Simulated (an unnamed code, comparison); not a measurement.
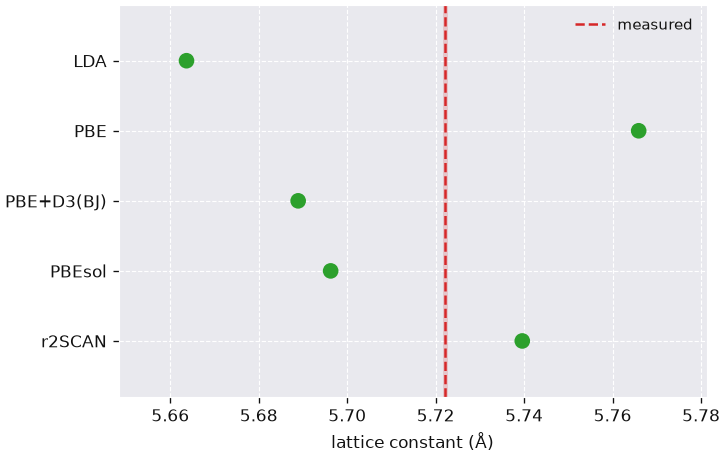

Computed with the unnamed code: density functional and related methods for the ideal system with static nuclei, beside a published experiment.

measurement temperature 300 K.

Lattice constant a (Pnma, standard setting) by several levels of theory beside the measured value for WP (MnP-type orthorhombic), space group Pnma (No. 62).

The measurement: powder X-ray diffraction, Rietveld refinement; crystals grown by chemical vapour transport.

Settings: LDA: 420 eV, k mesh 6×12×6, own relaxed cell; PBE: 420 eV, k mesh 6×12×6, own relaxed cell; PBE+D3(BJ): 420 eV, k mesh 6×12×6, own relaxed cell; PBEsol: 420 eV, k mesh 6×12×6, own relaxed cell; r2SCAN: 500 eV, k mesh 6×12×6, own relaxed cell.

The measured value is 5.7222 ± 0.0006 Å. Nearest: r2SCAN. From nearest to farthest: r2SCAN 5.740 (+0.3 %); PBEsol 5.696 (−0.5 %); PBE+D3(BJ) 5.689 (−0.6 %); PBE 5.766 (+0.8 %); LDA 5.664 (−1.0 %) (values in Å). The measurement lies within the span of the levels: LDA falls short and PBE overshoots, the usual pattern of over- and underbinding.

Caveats: about the measurement and the calculation: same axis in the same Pnma setting; measured at 300 K, computed for static nuclei; runs made as convergence tests (coarser mesh, lower cutoff, thinner slab) are left out here.

Notes kept with the whole set of runs made for this paper; some concern runs or levels that aren't shown here:
- The PBE cell is sensitive to the k mesh: b moves from 3.281 to 3.264 Å between the 4×6×4 mesh of the earlier, looser relaxation and the final 6×12×6 mesh; a still denser mesh was not tried.
- The PBEsol cell is sensitive to the k mesh: b moves from 3.238 to 3.221 Å between the 4×6×4 mesh of the earlier, looser relaxation and the final 6×12×6 mesh; a still denser mesh was not tried.
- Warning in the output of PBE, cutoff lowered to 240 eV probe on 4×6×4, PBE, cutoff lowered to 240 eV prerelax on 4×6×4, PBE, cutoff lowered to 240 eV relax on 6×12×6, PBE, cutoff lowered to 240 eV tightm on 6×12×6: Warning: basis.ecutwfc = 240 eV is below the records' recommended 420 eV, and the density's cutoff is lower with it unless basis.ecutrho_ratio is high enough to keep the records' density cutoff: compare with a run at a higher cutoff
- Cells, moduli and phonons were computed without spin-orbit coupling.
- The levels marked 'coarse k mesh' or 'cutoff lowered' are unconverged on purpose, to show what the saving costs.
- The runs used are flagged as follows: more bands were taken in during the run (PBE tightm on 6×12×6); the cutoff lies below the one recommended for the datasets (PBE, cutoff lowered to 240 eV probe on 4×6×4, PBE, cutoff lowered to 240 eV prerelax on 4×6×4, PBE, cutoff lowered to 240 eV relax on 6×12×6, PBE, cutoff lowered to 240 eV tightm on 6×12×6).
- The levels differ in their occupations: smearing of 0.15 eV for PBE, coarse k mesh, PBE, cutoff lowered to 240 eV, PBE, PBEsol; smearing of 0.1 eV for LDA, PBE+D3(BJ), r2SCAN.

Wall times with 8 atoms in the input, where recorded: PBEsol single point, 2.2 s on 4 threads; PBE single point (2 runs), 10 to 19 s each on one thread; PBEsol cell relaxation (3 runs), 21 to 53 s each on 4 threads; PBE+D3(BJ) cell relaxation, 68 s on 4 threads; LDA cell relaxation, 74 s on 4 threads; PBE cell relaxation (7 runs), 78 s to 14 min each on 1 to 4 threads; r2SCAN cell relaxation, 2.4 min on 4 threads. They ran on various AMD EPYC, Arm Neoverse and Intel Xeon processors. Launch command of the longest: `dft run input.yaml --threads 1 --pin off --max-ram 2560MiB --backend cpu --events-out ev --progress --plain --runs-dir out`. The times give a sense of scale, and aren't a controlled comparison. The hosts were shared, and the unnamed code was a development build.
